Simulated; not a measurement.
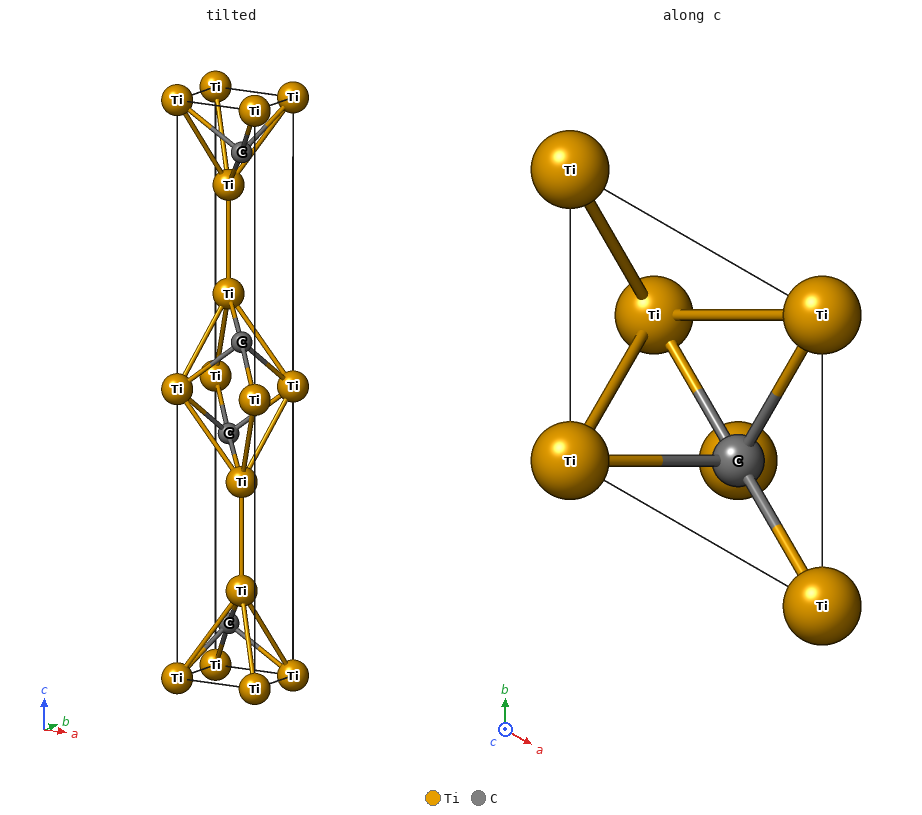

Ball-and-stick representation of a periodic structure, projected slightly off an axis and along the c axis. The lines enclose the conventional unit cell; boundary atoms appear with their images. Cell: a = 3.06 Å, b = 3.06 Å, c = 15.12 Å, α = 90.00°, β = 90.00°, γ = 120.00°.

The model was built from a structure listed in the Materials Project. Earlier steps of the study, as a rule a relaxation of our own, may have changed the cell and positions, so they can lie some per cent off the listed ones. The program was used for an electronic-structure calculation on it.

**Describe the arrangement of the atoms.**

The formula is Ti₃C₂. Symmetry: P6_3/mmc (No. 194), primitive hexagonal lattice. Counting shared atoms by their share gives 6 Ti, 4 C, or 10 atoms. Coordination numbers (contacts within bonding distance): Ti 7 to 12 (mean 8.7) and C 6. Some metal-metal contacts may not be counted.

Computational set-up: DFT r2SCAN, scalar-relativistic, plane waves, PAW, a plane-wave cutoff of 500 eV, k-grid 12×12×4, Gaussian smearing of 0.1 eV, no spin polarisation.

**What is the band gap, if any?**

No gap: in this calculation bands cross the Fermi level.

**What does a Bader analysis give?**

Ti +1.15 to +1.73 e; C -2.01 e.

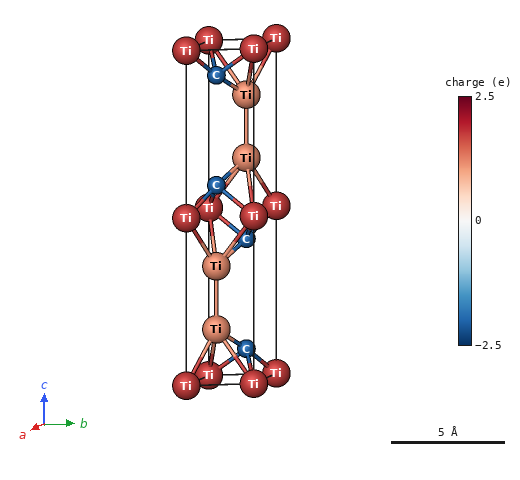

The atoms coloured by those charges. The run's cell of 10 atoms is drawn.

**Has the structure come to rest?**

Yes. All forces vanish to within 0.01 eV/Å. The pressure is 0.0 GPa, close to zero.

Time and hardware: a run of the r2SCAN single point behind this (10 atoms in its input) took 4.2 min (wall time) on 2 threads of Intel Xeon at 2.5 GHz (Skylake/Cascade Lake), with a peak memory of 1.3 GiB. Launch command: `dft run input.yaml --threads 2 --pin off --max-ram 5120MiB --backend cpu --events-out ev --progress --plain --runs-dir out`. The host was shared, so the time is rough. The program was a development build.
